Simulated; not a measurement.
The coordinates of a crystal:

```
Na H
1.0
     4.88000    0.00000    0.00000
     0.00000    4.88000    0.00000
     0.00000    0.00000    4.88000
Na H
4 4
Direct
  0.00000 0.00000 0.00000
  0.00000 0.50000 0.50000
  0.50000 0.00000 0.50000
  0.50000 0.50000 0.00000
  0.50000 0.00000 0.00000
  0.50000 0.50000 0.50000
  0.00000 0.00000 0.50000
  0.00000 0.50000 0.00000
```

**Give a crystallographic description of this input.**

Formula: NaH. The atoms follow space group Fm-3m (No. 225); the Bravais lattice is face-centred cubic. Its structure type: rock salt (NaCl type). Content of the cell: 4 Na, 4 H (Z = 4). Around each Na lie six H in an octahedral arrangement at 2.44 Å. Each H atom is coordinated by six Na in an octahedral arrangement at 2.44 Å. The bonds build a three-dimensional framework.

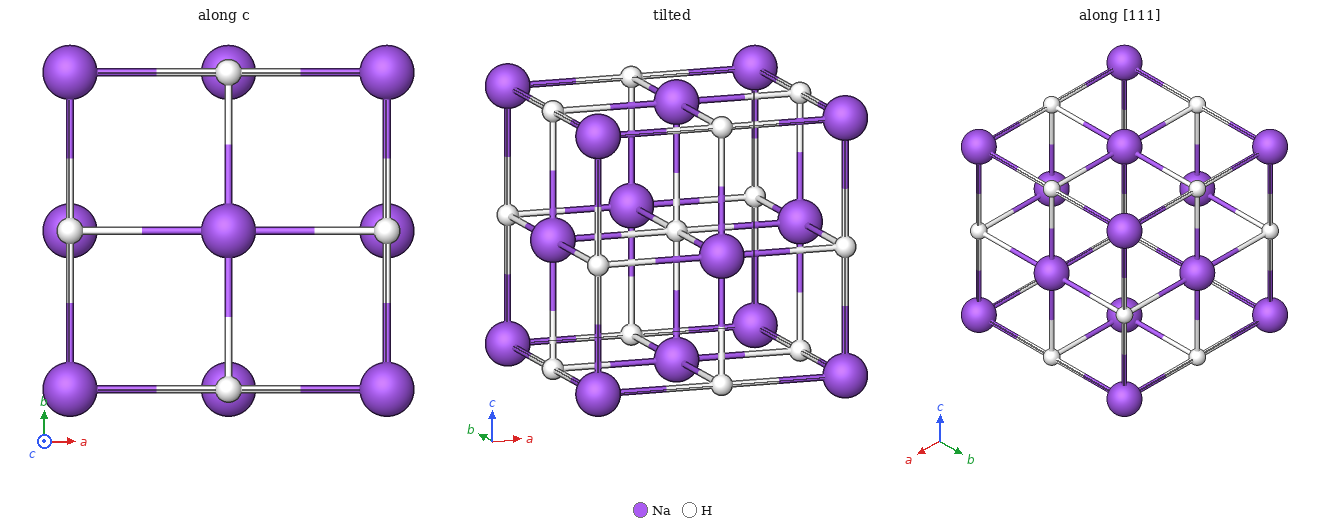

Shown here is a ball-and-stick view of the crystal, taken along the c axis, slightly off an axis and along [111]. Atoms at the boundary of the conventional unit cell (the box) are drawn once for each face, edge or corner they touch. Colours: sodium purple, hydrogen white.

The starting point was a structure as deposited in the Crystallography Open Database. Earlier steps of the study may have refined or changed the cell and positions. A calculation with the program used it as input.

Cost: the run behind this (2 atoms in its input) took 0.77 s of wall time on one thread (processor not recorded). The program was a development build.
